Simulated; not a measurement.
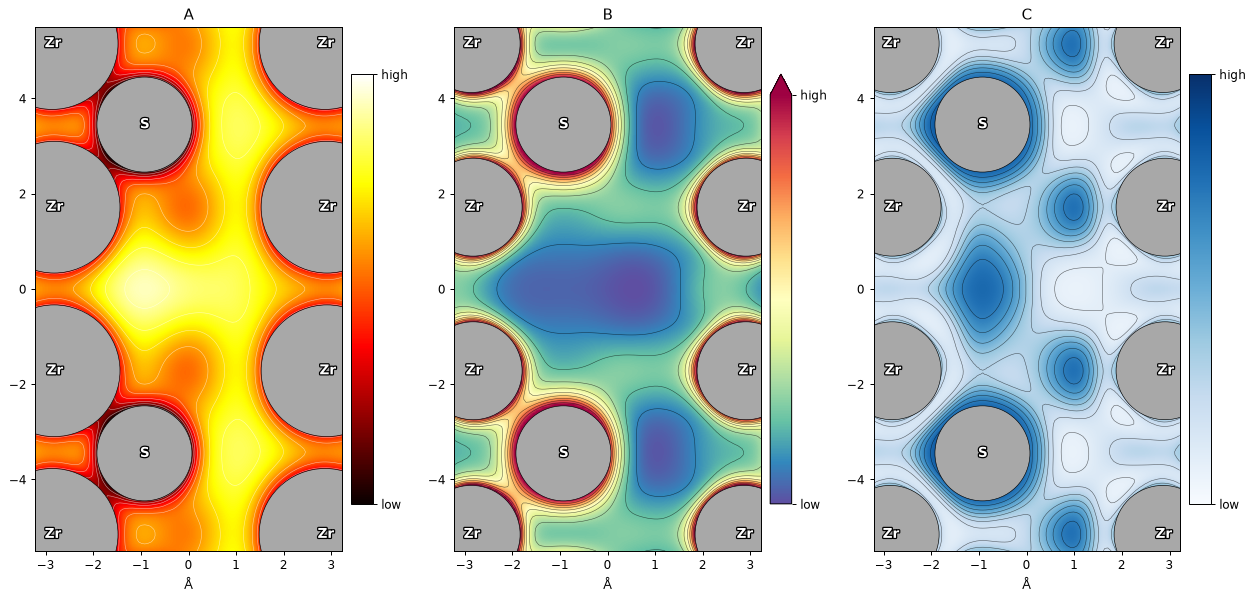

Zr3S2: 3 fields on the (010) plane of the conventional cell, with unlabelled colour scales. Grey discs cover the atomic cores.

Space group R32; a cell that goes back to a database of computed crystals (as listed there, or changed since), not necessarily the ambient phase.

These are results of an electronic-structure code, DFT PBEsol, scalar-relativistic, plane waves, PAW, not measurements.

```yaml
crystal:
  lattice:
    - [5.72915, 0.00000, 0.00000]
    - [-2.86457, 4.96159, 0.00000]
    - [0.00000, 0.00000, 10.30409]
  atoms:
    - { symbol: Zr, position: [0.99517, 0.66667, 0.16667] }
    - { symbol: Zr, position: [0.66184, 0.00000, 0.50000] }
    - { symbol: Zr, position: [0.32850, 0.33333, 0.83333] }
    - { symbol: Zr, position: [0.33333, 0.32850, 0.16667] }
    - { symbol: Zr, position: [0.00000, 0.66184, 0.50000] }
    - { symbol: Zr, position: [0.66667, 0.99517, 0.83333] }
    - { symbol: Zr, position: [0.67150, 0.00483, 0.16667] }
    - { symbol: Zr, position: [0.33816, 0.33816, 0.50000] }
    - { symbol: Zr, position: [0.00483, 0.67150, 0.83333] }
    - { symbol: S, position: [0.33333, 0.66667, 0.00163] }
    - { symbol: S, position: [0.00000, 0.00000, 0.33496] }
    - { symbol: S, position: [0.66667, 0.33333, 0.66829] }
    - { symbol: S, position: [0.33333, 0.66667, 0.33171] }
    - { symbol: S, position: [0.00000, 0.00000, 0.66504] }
    - { symbol: S, position: [0.66667, 0.33333, 0.99837] }
```

> The panels show electron localisation function, electrostatic potential energy of an electron and valence pseudo-density in some order. Assign them.

Panel A: electrostatic potential energy of an electron (low next to the atoms, rising into the space between them). Panel B: valence pseudo-density. Panel C: electron localisation function. From the grid: Zr–S (2.58 Å): ρ is about 0.38 e/Å³ halfway; the ELF peaks at about 0.85 in the valence shell of S, 0.8 Å from its nucleus, and is about 0.25 at the midpoint: no localised pair shows between them.

Cost: a run of the PBEsol cell relaxation behind this (5 atoms in its input) took 2.1 min (wall time) on one thread of Intel Xeon 6975P-C (Granite Rapids), with a peak memory of 0.75 GiB. The command was `dft run input.yaml --threads 1 --pin off --max-ram 2560MiB --backend cpu --events-out ev --progress --plain --runs-dir out`. The host was shared with other jobs. The program was a development build.
